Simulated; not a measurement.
TaF$_{3}$: several calculations on one system

**1. Vibrations**

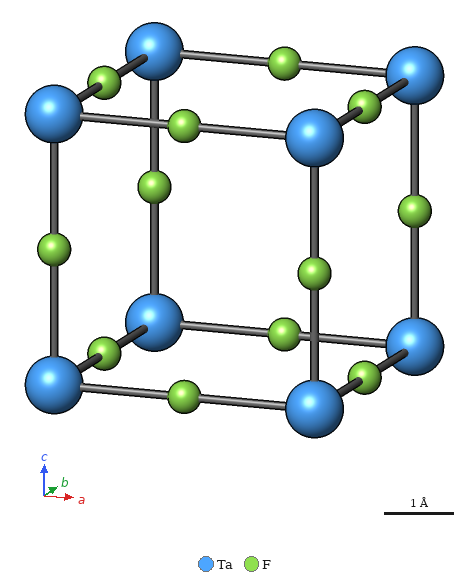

Phonons of a crystal of TaF3, space group Pm-3m (No. 221), at the zone centre. A ball-and-stick model of the cell of the calculation, seen slightly off an axis.

The calculation used DFT PBEsol, scalar-relativistic, plane waves, PAW. Settings: plane-wave cutoff 420 eV; k-point mesh 10 × 10 × 10; occupations fermi dirac; smearing width 0.15 eV; no spin polarisation.

The frequencies depend somewhat on the k-mesh and the smearing.

Give the spectrum at this point.

Answer. The calculation's cell holds 4 atoms, so there are 9 optical modes, in 3 levels. The optical modes span T₂u + 2T₁u. No level is unstable.

| level | symmetry | frequency (cm⁻¹) | activity |
| --- | --- | --- | --- |
| 1 | T₂u | 224 | silent |
| 2 | T₁u | 256 | infrared-active |
| 3 | T₁u | 541 | infrared-active |

The crystal is a metal, so free carriers screen the infrared response.

The displacement patterns (one member of each degenerate set):

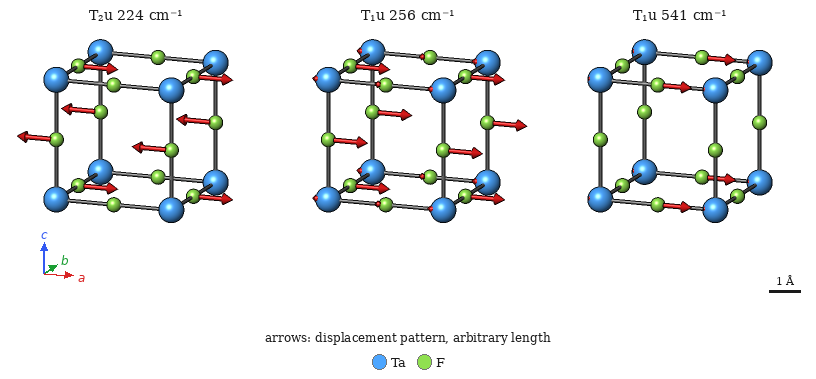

**2. One mode**

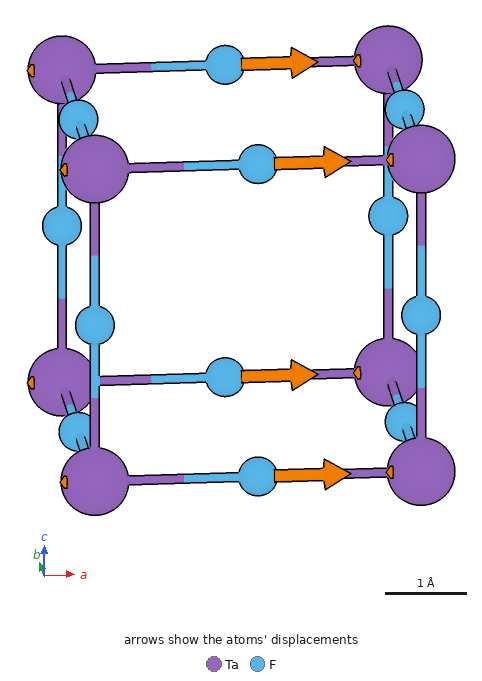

One vibrational mode of solid TaF3 at the zone centre. The orange arrows give the relative displacements of the atoms. A ball-and-stick model of the cell of the calculation, seen from a free direction.

Theory: DFT r2SCAN, scalar-relativistic, plane waves, PAW. (plane-wave cutoff 500 eV; k-point mesh 10 × 10 × 10; occupations fermi dirac; smearing width 0.15 eV; no spin polarisation)

The frequencies depend somewhat on the k-mesh and the smearing.

### Describe the mode and give its frequency.

This is the T₁u mode (triply degenerate; one member of the set is drawn) at 541 cm⁻¹, the highest optical level, infrared-active by symmetry. All motion is along a; of the bonds it mainly stretches F–Ta, some lengthening while others shorten; the kinetic energy is shared as F 91 %, Ta 9 %. The crystal is a metal, so free carriers screen the infrared response.

**3. Softest mode**

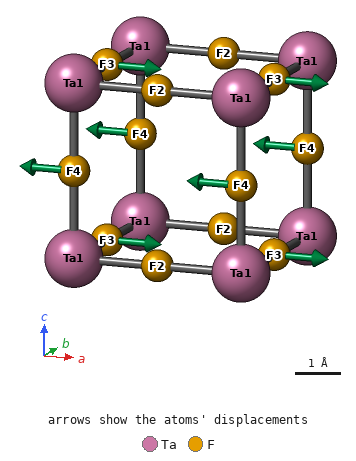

The lowest optical mode of a crystal of TaF$_{3}$, space group Pm-3m (No. 221), at the zone centre. Displacements are drawn as green arrows; their common scale and sign are arbitrary. Style: ball-and-stick. Shown: the cell of the calculation, slightly off an axis.

All numbers below come from DFT LDA, scalar-relativistic, plane waves, PAW. Settings: plane-wave cutoff 420 eV; k-point mesh 10 × 10 × 10; occupations fermi dirac; smearing width 0.15 eV; no spin polarisation.

The frequencies depend somewhat on the k-mesh and the smearing.

Q: Is this crystal at a minimum with respect to the drawn distortion?

A: Yes: this softest mode has a real frequency, and so have all others here. That speaks for this wave vector alone: the rest of the zone wasn't checked in this run. This is the T₂u mode (triply degenerate; one member of the set is drawn) at 28.3 meV, the lowest optical level, silent by symmetry (neither infrared- nor Raman-active). The Ta atoms stay at rest; all motion is along a; atoms of one kind move against one another, with no net shift of their sublattice; the F–Ta bond lengths don't change to first order, so for these it is a bending, tilting or sliding motion.

Wall time of the runs: LDA phonon run, 2 min on one thread (processor not recorded); PBEsol phonon run, 2.2 min on one thread of Arm Neoverse V1; r2SCAN phonon run, 11 min on one thread (processor not recorded). Each time covers all that its run computed. Some hosts were shared with other jobs. The program was a development build.
